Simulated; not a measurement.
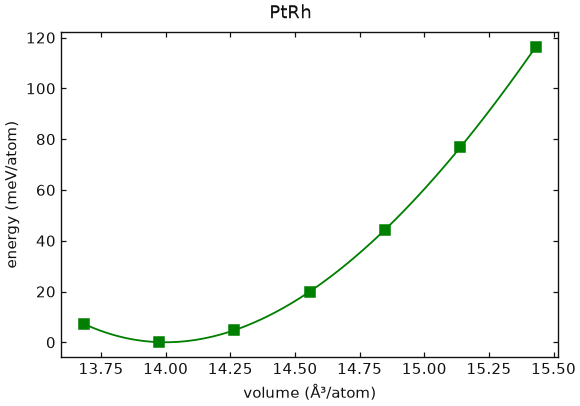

Plotted: energy against volume for PtRh, space group R-3m (No. 166).

Structure:
```cif
data_structure
_symmetry_space_group_name_H-M 'P 1'
_symmetry_Int_Tables_number 1
_cell_length_a 4.7477
_cell_length_b 4.7477
_cell_length_c 4.7477
_cell_angle_alpha 33.551
_cell_angle_beta 33.551
_cell_angle_gamma 33.551
_cell_volume 29.11
loop_
_atom_site_label
_atom_site_type_symbol
_atom_site_fract_x
_atom_site_fract_y
_atom_site_fract_z
_atom_site_occupancy
Pt1 Pt 0.00000 0.00000 0.00000 1
Rh1 Rh 0.50000 0.50000 0.50000 1
```

Calculation: all-electron LAPW DFT, no spin polarisation; energies at scaled volumes of the given cell, shape and fractions fixed, counted from the fit's minimum, third-order Birch-Murnaghan fit. Level: LDA.

| setting | value |
| --- | --- |
| k mesh | 11×11×11 |
| occupations | Fermi–Dirac |
| smearing width | 0.05 eV |
| potentials | all electron LAPW, scalar relativistic |
| program settings | basis error eV/atom 0.001 |

This calculation gives: equilibrium volume 14.00 Å³/atom and bulk modulus 312 GPa.

Now the level changes from LDA to PBEsol. What happens?

The equilibrium volume rises from 14.00 to 14.28 Å³/atom (+2.0 %) and the bulk modulus falls from 312 to 291 GPa (−6.7 %).

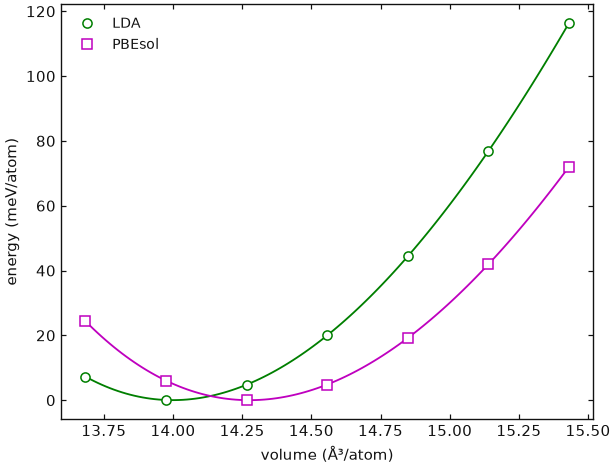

The two results together.

For both, limits of the calculation: spin-orbit coupling left out, heavy elements; the atomic fractions, and in a volume scan the shape, are frozen while scaling, which makes layered, chain and framework solids too stiff.

V0 and the bulk modulus come from third-order Birch–Murnaghan fits.

Wall-clock times with 2 atoms in the input: PBEsol equation of state, 6.5 min; LDA equation of state, 6.9 min. They ran on one thread of AMD EPYC 7R43 (Zen 3). The times give a sense of scale, and aren't a controlled comparison. The hosts were shared, so the times are rough. The program was a development build.
